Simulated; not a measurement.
System: rocksalt KBr, space group Fm-3m (No. 225), 2 atoms in the primitive cell, relaxed with r2SCAN; cubic a = 6.605 Å. Run without spin-orbit coupling: PBE, built-in PAW set, 6×6×6 k mesh, 420 eV cutoff, Fermi-Dirac smearing of 0.02 eV. Run with it: PBE, built-in PAW set, 6×6×6 k mesh, 420 eV cutoff, fixed occupations. Neither carries moments.

Without spin-orbit coupling the direct gaps are 4.43 eV at Γ and 6.92 eV at L.

What does spin-orbit coupling change near the gap?

The threefold valence top at Γ (six states with spin) splits into a fourfold level on top and a twofold one 0.50 eV below it, the split-off level. The vertical gap goes from 4.43 to 4.27 eV at Γ and from 6.92 to 6.77 eV at L. A third of the splitting is 0.17 eV, which accounts for the change at Γ: the fourfold level rises by about that much. The smallest gap over all k points computed narrows from 4.43 eV (valence top at Γ, conduction bottom at Γ) to 4.27 eV.

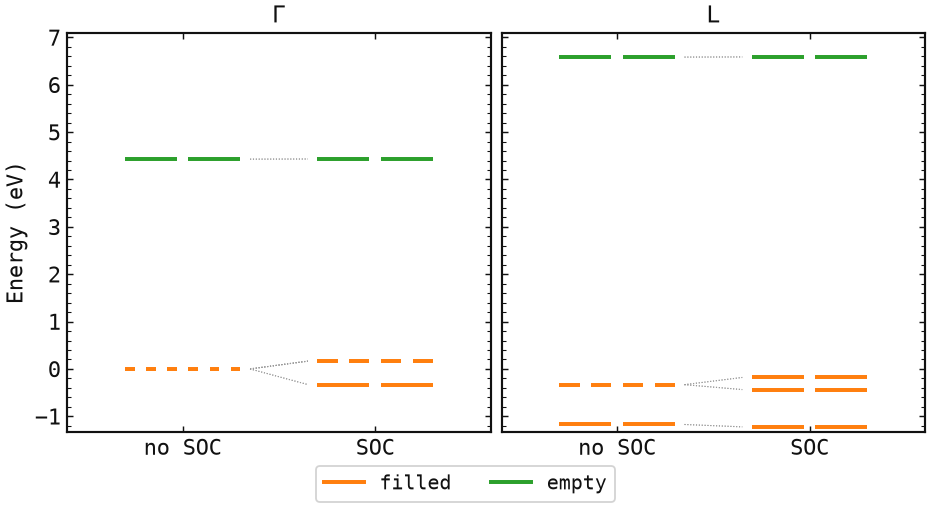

Levels at Γ and L, each bar one state with spin counted. Zero is the valence top without spin-orbit coupling, and the two sets are aligned on the mean of the six top valence states at Γ.

LDA, GGA and most meta-GGA functionals understate gaps.

Timing: of two timed runs behind this (inputs of 2 atoms), the shorter took 1.2 s of wall time and the longer 4 s, on 2 to 4 threads of AMD EPYC (Zen 3) or Arm Neoverse V1. Of these: PBE single point, 1.2 s on 4 threads. The hosts were shared, and the program was a development build.
